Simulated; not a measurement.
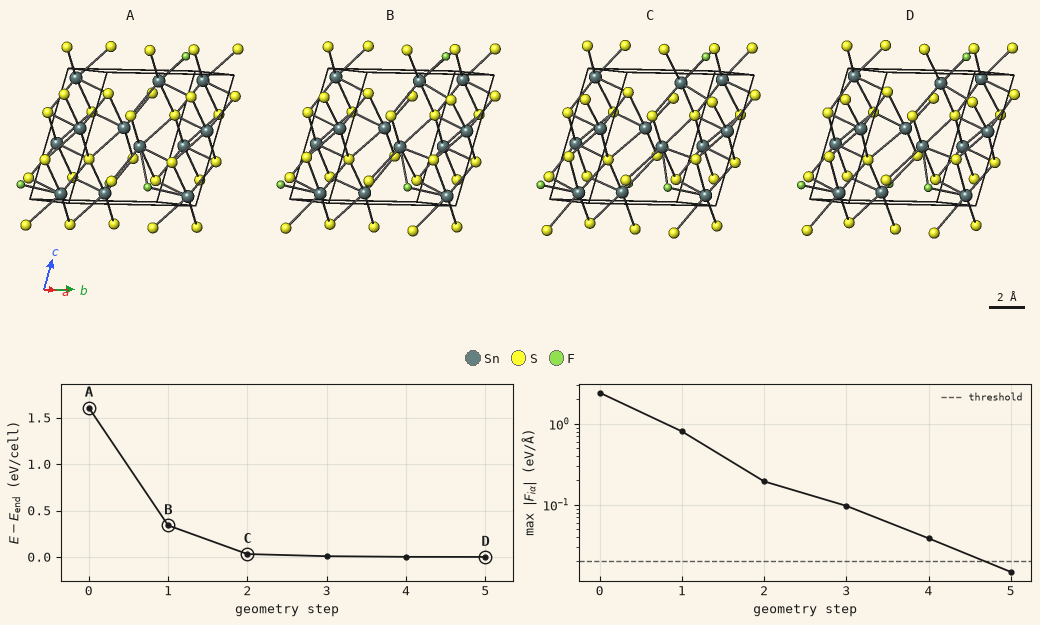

Frames of a relaxation of a defect cell of composition Sn8S8F (cell charge −1), marked on the history of the run. The picture is a ball-and-stick view of the cell of the calculation, seen from a free direction.

Case: F interstitial, charge -1, atoms relaxed.

Method: DFT PBE, scalar-relativistic, plane waves, PAW.

Input
```yaml
crystal:
  lattice:
    - [2.0586661475, 5.9156693486, -4.1205921476]
    - [2.0586661475, 5.9156693486, 4.1205921476]
    - [8.2346645898, 0.0, 0.0]
  atoms:
    - { symbol: Sn, position: [0.2535603981, 0.0035603981, 0.4357198009] }
    - { symbol: Sn, position: [0.7535603981, 0.5035603981, 0.4357198009] }
    - { symbol: Sn, position: [0.2535603981, 0.0035603981, 0.9357198009] }
    - { symbol: Sn, position: [0.7535603981, 0.5035603981, 0.9357198009] }
    - { symbol: Sn, position: [0.2464396019, 0.4964396019, 0.0642801991] }
    - { symbol: Sn, position: [0.7464396019, 0.9964396019, 0.0642801991] }
    - { symbol: Sn, position: [0.2464396019, 0.4964396019, 0.5642801991] }
    - { symbol: Sn, position: [0.7464396019, 0.9964396019, 0.5642801991] }
    - { symbol: S, position: [0.473304358, 0.223304358, 0.325847821] }
    - { symbol: S, position: [0.973304358, 0.723304358, 0.325847821] }
    - { symbol: S, position: [0.473304358, 0.223304358, 0.825847821] }
    - { symbol: S, position: [0.973304358, 0.723304358, 0.825847821] }
    - { symbol: S, position: [0.026695642, 0.276695642, 0.174152179] }
    - { symbol: S, position: [0.526695642, 0.776695642, 0.174152179] }
    - { symbol: S, position: [0.026695642, 0.276695642, 0.674152179] }
    - { symbol: S, position: [0.526695642, 0.776695642, 0.674152179] }
    - { symbol: F, position: [0.8667707592, 0.6227907907, 0.1317441492] }
total_charge: -1
basis:
  ecutwfc: 420
  xc_grid: 2
kpoints:
  mp_grid: { grid: [3, 3, 2], shift: [0.0, 0.0, 0.5] }
hamiltonian:
  xc: pbe
scf:
  occupations: { method: gaussian, width: 0.02 }
output:
  forces: true
  stress: false
  eigenvalues: true
  write_density: true
  write_potential: true
  elf: true
  volumetric_format: npy
relax:
  adjacent_minimum: "off"
  f_tol: 0.02
  max_steps: 60
```

Launched with:
```bash
dft run input.yaml --threads 4 --pin off --max-ram 10240MiB --backend cpu --events-out ev --progress --plain --runs-dir out
```

Question: Describe the path.

Answer: The largest move is that of S10, 0.36 Å along [1 1 1]. Largest moves by element: S 0.36 Å, Sn 0.20 Å, F 0.08 Å. The cell stays as it was. Some distances before and after: Sn2–S14 2.925 → 3.165 Å, Sn2–S13 2.925 → 3.163 Å, Sn1–S13 2.925 → 2.704 Å, Sn4–S14 2.925 → 3.137 Å. Bond angles that change, for instance: S10–Sn2–F17 55.8° → 63.4°, Sn7–S10–Sn8 89.5° → 97.1°, Sn7–S12–Sn8 89.5° → 96.5°. After 5 geometry steps the energy has fallen by 1.608 eV per cell of the calculation. The largest force component goes from 2.4 to 0.015 eV/Å. From step 0 to 1: S atoms move most (0.19 Å), energy −1.268 eV per cell of the calculation. From step 1 to 2: S14 moves most (0.19 Å), energy −0.309 eV per cell of the calculation. From step 2 to 5: Sn3 moves most (0.10 Å), energy −31.1 meV per cell of the calculation.

Limits of the set-up: the periodic images lie only 7.5 Å apart, so the values are limited by the cell's size; the cell is charged, on a uniform background, and energies carry no finite-size correction.

The PBE relaxation behind this (17 atoms in its input) took 92 s of wall time on 4 threads of Intel Xeon Platinum 8259CL (Skylake/Cascade Lake), with a peak memory of 1.3 GiB. The host was shared, and the program was a development build.
